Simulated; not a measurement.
# HgSe (F-43m): equation of state

How stiff is HgSe in PBEsol, and what volume does it want? The cell is scaled to several volumes.

Program: an electronic-structure code. These are calculated values, not measurements. Logs are shortened: lines on timing, memory, paths and dates and some standing lists are left out, and cuts for length are marked.

**What was measured.**

From “The pseudo-binary mercury chalcogenide alloy HgSe0.7S0.3 at high pressure: a mechanism of the zinc blende/cinnabar reconstructive phase transition”, 2002, arxiv:cond-mat/0209548, for a bulk crystal of HgSe: bulk modulus 51.6 ± 0.2 GPa.

How close the calculation comes is told below.

### 1 The structure

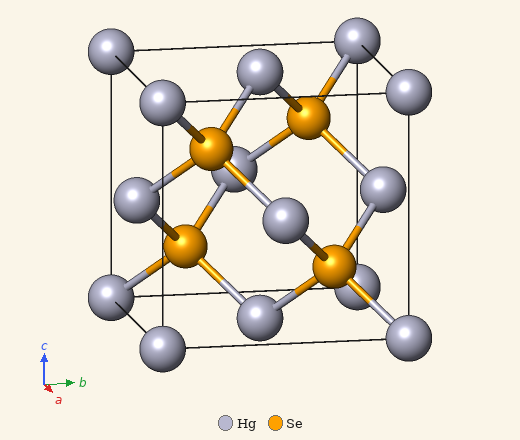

The structure, seen slightly off an axis (mercury light grey, selenium orange).

### 2 Single point, PBEsol, 26.38 Å³/atom (volume scaled by 0.94)

Contents of input.yaml:

```yaml
crystal:
  lattice:
    - [0.0, 2.9769621844, 2.9769621844]
    - [2.9769621844, 0.0, 2.9769621844]
    - [2.9769621844, 2.9769621844, 0.0]
  atoms:
    - { symbol: Hg, position: [0.0, 0.0, 0.0] }
    - { symbol: Se, position: [0.75, 0.75, 0.75] }
hamiltonian:
  xc: pbesol
  pseudopotentials: { kind: paw }
kpoints:
  mp_grid: { grid: [8, 8, 8] }
scf:
  occupations: { method: fermi_dirac, width: 0.05 }
output:
  forces: true
  stress: true
  eigenvalues: true
  write_density: true
  write_potential: true
  elf: true
  volumetric_format: npy
```

Potentials or basis: built-in PAW.

Launch:

```
dft run input.yaml --threads 2 --pin off --max-ram 5632MiB --backend cpu --events-out ev --progress --plain --runs-dir out
```

Output:

```text
Warning: RAYON_NUM_THREADS=2 ignored (pool sized by the plan → 2); use --threads N
Engine: dft, x86_64-unknown-linux-gnu
Pseudopotentials: kind: paw
Pseudopotential: Hg, paw, valence charge 20, recommended cutoff 420 eV (normal), Hg.paw
Pseudopotential: Se, paw, valence charge 16, recommended cutoff 420 eV (normal), Se.paw
Functional definition: PBEsol
  exchange = pbesol_x
  correlation = pbesol_c
Crystal: 2 atoms, lattice volume = 52.765 Å³
Basis set: ecut = 420 eV, 965 PW (Γ), exchange–correlation on 60×60×60 points (8 copies of the dense FFT grid, shifted against one another)
Bands: 22, of which v1, the nominal top of the filled ones, is band 18 counted from 1 (17 counted from 0)
Symmetry: 24 space group operations
Space group: F-43m (ITA 216), of the structure as read, at distance tolerance 3.8e-5 Å
k-points: 29 of 512 (time reversal used)
Non-local potential: Hg, projectors of the file, l = 0: 3, l = 1: 2, l = 2: 2, l = 3: 1
Non-local potential: Se, projectors of the file, l = 0: 2, l = 1: 2, l = 2: 3, l = 3: 1
PAW form: soft (Blöchl's): semilocal exchange-correlation on the pseudo side does not see the compensation charge
PAW frozen core: Hg, regenerated for the run's functional, and the local potential with it (the file was generated under x = pbe(κ = 0.804, μ = 0.2195149727645171), c = pbe(β = 0.06672455060314922))
PAW frozen core: Se, regenerated for the run's functional, and the local potential with it (the file was generated under x = pbe(κ = 0.804, μ = 0.2195149727645171), c = pbe(β = 0.06672455060314922))
PAW one-centre angular grid: Hg, 590 points (default); XC on 64 Gauss nodes
PAW one-centre angular grid: Se, 590 points (default); XC on 64 Gauss nodes
Initial density: superposition of atomic densities (neutral atoms: chi_scale 0, normalization atom), corrected by the library's trained network
Initial wavefunctions: pseudopotential atomic-orbital guess
Functional: x = pbesol(κ = 0.804, μ = 0.12345679012345678), c = pbesol(β = 0.046)
SCF iter   1: F=—  HF=-19092.550229 eV  |F-HF|=—  |Δ(HF+E_count)|=         —  Δρ=3.41e-3  dr2=9.22e-3  ethr=1.77e-3  ⟨swp⟩=6.0  Hψ=2760  notcnv=0
preconditioner: auto → none  [insulator: Δε(μ)=0.588 eV  Ē_g=11.552 eV  σ=0.050 eV  W_gap=0.72  n_scr=14 (ndim 8)  ℏωp=21.7 eV  f_vac=0.177  D(μ)=0.06/eV (n_scr^D=0)  ε∞_Penn≈4.5]
SCF iter   2: F=—  HF=-19092.548420 eV  |F-HF|=—  |Δ(HF+E_count)|=   1.81e-3  Δρ=1.05e-3  dr2=3.12e-4  ethr=2.56e-5  ⟨swp⟩=2.0  Hψ=1254  notcnv=0
SCF iter   3: F=—  HF=-19092.548478 eV  |F-HF|=—  |Δ(HF+E_count)|=   5.76e-5  Δρ=5.02e-4  dr2=8.11e-5  ethr=8.66e-7  ⟨swp⟩=2.0  Hψ=1042  notcnv=0
SCF iter   4: F=—  HF=-19092.548526 eV  |F-HF|=—  |Δ(HF+E_count)|=   4.82e-5  Δρ=1.51e-4  dr2=1.17e-5  ethr=2.25e-7  ⟨swp⟩=2.0  Hψ=916  notcnv=0
SCF iter   5: F=—  HF=-19092.548527 eV  |F-HF|=—  |Δ(HF+E_count)|=   5.18e-7  Δρ=3.37e-5  dr2=6.47e-7  ethr=3.24e-8  ⟨swp⟩=2.4  Hψ=1055  notcnv=0
SCF iter   6: F=-19092.548527 eV  HF=-19092.548527 eV  |F-HF|=4.31e-8  |Δ(HF+E_count)|=   9.23e-8  Δρ=1.03e-5  dr2=2.51e-8  ethr=2.78e-10  ⟨swp⟩=9.1  Hψ=4694  notcnv=0
SCF 1 converged in 6 iterations: F = -19092.548527 eV  dr2 = 2.51e-8
  Residual-converged pass: ⟨swp⟩=1.0  Hψ=754  notcnv=0  max |occ|·‖R‖ = 6.9e-9 eV (tolerance 1.0e-8 eV)  dr2=2.51e-8  dr2_onsite=7.00e-9  max |Δocc| = 7.7e-11
SCF converged after 6 iterations
Free energy (F): -19092.548527 eV
Harris-Foulkes:  -19092.548527 eV  (|F-HF|=4.31e-8)
Internal energy: -19092.547982 eV  (E = F + TS)
E sigma→0 (E₀):  -19092.548254 eV
Entropy (-TS):   -0.000545 eV (-0.272 meV/atom)
Fermi energy:    9.884491 eV
--- Per-component energies (eV) ---
  E_band       = -846.443116
  E_kinetic    = 723.783671
  E_local      = -5637.085141  (includes V_loc(G=0)·N_el)
  E_nonlocal   = -515.992788
  E_hartree    = 2584.049812
  E_xc         = -322.712631
  E_vxc        = -360.399413  (∫ρ·V_xc dr)
  E_paw        = -11668.246192  (= ΣΔE_a)
  E_vpaw       = -224.848902  (= ΣTr[D̂ρ^β])
  E_aug_tail   = 0.000313  (compensation charges beyond the density's cutoff)
  E_ewald      = -4257.682128
  E_core_change = 1.337102  (= ΣΔE_core)
  E_smearing   = -0.000545  (= −TS)
  E_closure    = 0.000000  (closes the sum)
  Σ components = -19092.548527   (vs F -19092.548527, Δ=0.00e0)
--- Forces (eV/Å), atoms counted from 1 ---
  atom   1  Hg    -0.00000000    -0.00000000    -0.00000000
  atom   2  Se     0.00000000    -0.00000000     0.00000000
  max |Σ_I F_I| component: 3.70e-17 eV/Å
--- Stress (GPa, compression-positive) ---
        5.742452       0.000000      -0.000000
        0.000000       5.742452       0.000000
       -0.000000       0.000000       5.742452
  P = ⅓ Tr σ = 5.7425 GPa (57.425 kbar)
--- Band table (eV; the first three rows and the last of 29) ---
  k-point 0: bands = ["-104.9620", "-53.3776", "-53.3776", "-53.3776", "-37.9420", "-37.9420", "-37.9420", "-37.9374", "-37.9374", "-4.1469", "2.2457", "2.2457", "2.2457", "3.1129", "3.1129", "8.8785", "9.8361", "9.8361", "9.8361", "15.1704", "15.1704", "15.1704"]
  k-point 1: bands = ["-104.9620", "-53.3777", "-53.3776", "-53.3776", "-37.9420", "-37.9420", "-37.9420", "-37.9374", "-37.9374", "-4.0692", "2.2685", "2.2807", "2.2807", "3.1097", "3.1097", "7.9192", "9.6527", "9.6527", "10.4421", "14.8216", "15.4098", "15.4098"]
  k-point 2: bands = ["-104.9620", "-53.3779", "-53.3777", "-53.3777", "-37.9421", "-37.9420", "-37.9420", "-37.9374", "-37.9374", "-3.8752", "2.3584", "2.3584", "2.4061", "3.1154", "3.1154", "6.4007", "9.2466", "9.2466", "10.8609", "15.0926", "15.8290", "15.8290"]
  k-point 28: bands = ["-104.9620", "-53.3781", "-53.3780", "-53.3779", "-37.9423", "-37.9421", "-37.9420", "-37.9374", "-37.9373", "-3.3958", "2.5613", "2.7088", "2.9827", "3.0478", "3.8504", "4.1226", "6.6849", "7.1269", "13.6199", "14.8133", "15.8712", "17.0845"]
```

Run time: 1 s. Hardware: 2 threads of Intel Xeon 6975P-C (Granite Rapids), shared host; peak memory 0.41 GiB.

What came out:

```yaml
Free_energy: -19092.5485 eV
Pressure: 5.7 GPa
Band_gap_on_the_k_mesh: none (metal or under the smearing width)
```

Caveat: the PAW data sets come from PBE, with cores solved anew for the run's functional, which leaves a small shift of forces and pressure.

### 3 Single point, PBEsol, 26.94 Å³/atom (volume scaled by 0.96)

Contents of input.yaml:

```yaml
crystal:
  lattice:
    - [0.0, 2.9979273976, 2.9979273976]
    - [2.9979273976, 0.0, 2.9979273976]
    - [2.9979273976, 2.9979273976, 0.0]
  atoms:
    - { symbol: Hg, position: [0.0, 0.0, 0.0] }
    - { symbol: Se, position: [0.75, 0.75, 0.75] }
hamiltonian:
  xc: pbesol
  pseudopotentials: { kind: paw }
kpoints:
  mp_grid: { grid: [8, 8, 8] }
scf:
  occupations: { method: fermi_dirac, width: 0.05 }
output:
  forces: true
  stress: true
  eigenvalues: true
```

Potentials or basis: built-in PAW.

Launch:

```
dft run input.yaml --threads 2 --pin off --max-ram 5632MiB --backend cpu --events-out ev --progress --plain --runs-dir out
```

Wall time 0.77 s (2 threads of Intel Xeon 6975P-C (Granite Rapids), shared host); peak memory 0.4 GiB.

The run converged. Its results:

```
Free energy            : -19092.5831 eV
Pressure               : 4.2 GPa
Band gap on the k mesh : none (metal or under the smearing width)
```

Caveat: the PAW data sets come from PBE, with cores solved anew for the run's functional, which leaves a small shift of forces and pressure.

### 4 Single point, PBEsol, 27.51 Å³/atom (volume scaled by 0.98)

input.yaml, as its differences from that of step 3:

```diff
@@ -2,5 +2,5 @@
   lattice:
-    - [0.0, 2.9979273976, 2.9979273976]
-    - [2.9979273976, 0.0, 2.9979273976]
-    - [2.9979273976, 2.9979273976, 0.0]
+    - [0.0, 3.0186034123, 3.0186034123]
+    - [3.0186034123, 0.0, 3.0186034123]
+    - [3.0186034123, 3.0186034123, 0.0]
   atoms:
@@ -19 +19,5 @@
   eigenvalues: true
+  write_density: true
+  write_potential: true
+  elf: true
+  volumetric_format: npy
```

Launch:

```
dft run input.yaml --threads 2 --pin off --max-ram 5632MiB --backend cpu --events-out ev --progress --plain --runs-dir out
```

Run time: 1 s. Hardware: 2 threads of Intel Xeon 6975P-C (Granite Rapids), shared host; peak memory 0.42 GiB.

Results (log left out):

```
Free energy            : -19092.6072 eV
Pressure               : 2.8 GPa
Band gap on the k mesh : none (metal or under the smearing width)
```

Caveat: the PAW data sets come from PBE, with cores solved anew for the run's functional, which leaves a small shift of forces and pressure.

### 5 Single point, PBEsol, 28.07 Å³/atom

Contents of input.yaml:

```yaml
crystal:
  lattice:
    - [0.0, 3.039, 3.039]
    - [3.039, 0.0, 3.039]
    - [3.039, 3.039, 0.0]
  atoms:
    - { symbol: Hg, position: [0.0, 0.0, 0.0] }
    - { symbol: Se, position: [0.75, 0.75, 0.75] }
hamiltonian:
  xc: pbesol
  pseudopotentials: { kind: paw }
kpoints:
  mp_grid: { grid: [8, 8, 8] }
scf:
  occupations: { method: fermi_dirac, width: 0.05 }
output:
  forces: true
  stress: true
  eigenvalues: true
```

Launch:

```
dft run input.yaml --threads 2 --pin off --max-ram 5632MiB --backend cpu --events-out ev --progress --plain --runs-dir out
```

Run time: 0.78 s. Hardware: 2 threads of Intel Xeon 6975P-C (Granite Rapids), shared host; peak memory 0.41 GiB.

Results (log left out):

| Property | Result |
| --- | --- |
| Free energy | -19092.6221 eV |
| Pressure | 1.5 GPa |
| Band gap on the k mesh | none (metal or under the smearing width) |

Caveat: the PAW data sets come from PBE, with cores solved anew for the run's functional, which leaves a small shift of forces and pressure.

### 6 Single point, PBEsol, 28.63 Å³/atom (volume scaled by 1.02)

input.yaml, as its differences from that of step 5:

```diff
@@ -2,5 +2,5 @@
   lattice:
-    - [0.0, 3.039, 3.039]
-    - [3.039, 0.0, 3.039]
-    - [3.039, 3.039, 0.0]
+    - [0.0, 3.0591264144, 3.0591264144]
+    - [3.0591264144, 0.0, 3.0591264144]
+    - [3.0591264144, 3.0591264144, 0.0]
   atoms:
@@ -19 +19,5 @@
   eigenvalues: true
+  write_density: true
+  write_potential: true
+  elf: true
+  volumetric_format: npy
```

Potentials or basis: built-in PAW.

Launch:

```
dft run input.yaml --threads 2 --pin off --max-ram 5632MiB --backend cpu --events-out ev --progress --plain --runs-dir out
```

Run time: 1.1 s. Hardware: 2 threads of Intel Xeon 6975P-C (Granite Rapids), shared host; peak memory 0.42 GiB.

It converged, with:

* Free energy: -19092.6286 eV
* Pressure: 0.4 GPa
* Band gap on the k mesh: none (metal or under the smearing width)

Caveat: the PAW data sets come from PBE, with cores solved anew for the run's functional, which leaves a small shift of forces and pressure.

### 7 Single point, PBEsol, 29.19 Å³/atom (volume scaled by 1.04)

Contents of input.yaml:

```yaml
crystal:
  lattice:
    - [0.0, 3.0789914282, 3.0789914282]
    - [3.0789914282, 0.0, 3.0789914282]
    - [3.0789914282, 3.0789914282, 0.0]
  atoms:
    - { symbol: Hg, position: [0.0, 0.0, 0.0] }
    - { symbol: Se, position: [0.75, 0.75, 0.75] }
hamiltonian:
  xc: pbesol
  pseudopotentials: { kind: paw }
kpoints:
  mp_grid: { grid: [8, 8, 8] }
scf:
  occupations: { method: fermi_dirac, width: 0.05 }
output:
  forces: true
  stress: true
  eigenvalues: true
```

Launch:

```
dft run input.yaml --threads 2 --pin off --max-ram 5632MiB --backend cpu --events-out ev --progress --plain --runs-dir out
```

Wall time 0.82 s (2 threads of Intel Xeon 6975P-C (Granite Rapids), shared host); peak memory 0.41 GiB.

Results (log left out):

```
Free energy            : -19092.6278 eV
Pressure               : -0.6 GPa
Band gap on the k mesh : none (metal or under the smearing width)
```

Caveat: the PAW data sets come from PBE, with cores solved anew for the run's functional, which leaves a small shift of forces and pressure.

### 8 Single point, PBEsol, 29.75 Å³/atom (volume scaled by 1.06)

input.yaml, as its differences from that of step 7:

```diff
@@ -2,5 +2,5 @@
   lattice:
-    - [0.0, 3.0789914282, 3.0789914282]
-    - [3.0789914282, 0.0, 3.0789914282]
-    - [3.0789914282, 3.0789914282, 0.0]
+    - [0.0, 3.0986033673, 3.0986033673]
+    - [3.0986033673, 0.0, 3.0986033673]
+    - [3.0986033673, 3.0986033673, 0.0]
   atoms:
```

Launch:

```
dft run input.yaml --threads 2 --pin off --max-ram 5632MiB --backend cpu --events-out ev --progress --plain --runs-dir out
```

Run time: 0.84 s. Hardware: 2 threads of Intel Xeon 6975P-C (Granite Rapids), shared host; peak memory 0.4 GiB.

It converged, with:

| Property | Result |
| --- | --- |
| Free energy | -19092.6204 eV |
| Pressure | -1.5 GPa |
| Band gap on the k mesh | none (metal or under the smearing width) |

Caveat: the PAW data sets come from PBE, with cores solved anew for the run's functional, which leaves a small shift of forces and pressure.

### 9 Equation of state, PBEsol

Potentials or basis: built-in PAW.

No new run: the results of the series are fitted here.

What came out:

* Equilibrium volume: 28.84 Å³/atom
* Bulk modulus: 52 GPa
* Pressure derivative of the bulk modulus: 5.0

Energy against volume, from the lowest point:
```csv
volume (Å³/atom),energy (meV/atom)
26.383,40.03
26.944,22.73
27.505,10.68
28.067,3.27
28.628,0.00
29.189,0.41
29.751,4.08
```

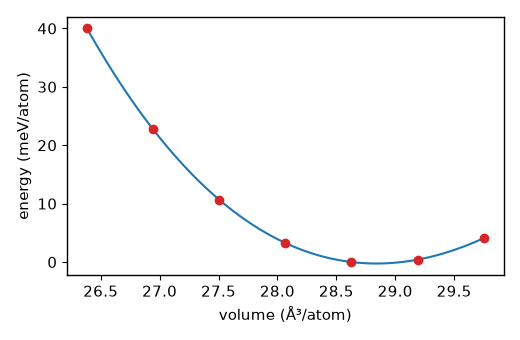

E(V) and its fit.

### 10 Comparison with measurements

Step 9. Against the measured bulk modulus of HgSe, 51.6 GPa (quoted in “The pseudo-binary mercury chalcogenide alloy HgSe0.7S0.3 at high pressure: a mechanism of the zinc blende/cinnabar reconstructive phase transition”, 2002, arxiv:cond-mat/0209548), the calculated 52 GPa is off by -0.1 %. The fit is for a static lattice scaled at fixed shape and fixed fractional positions.
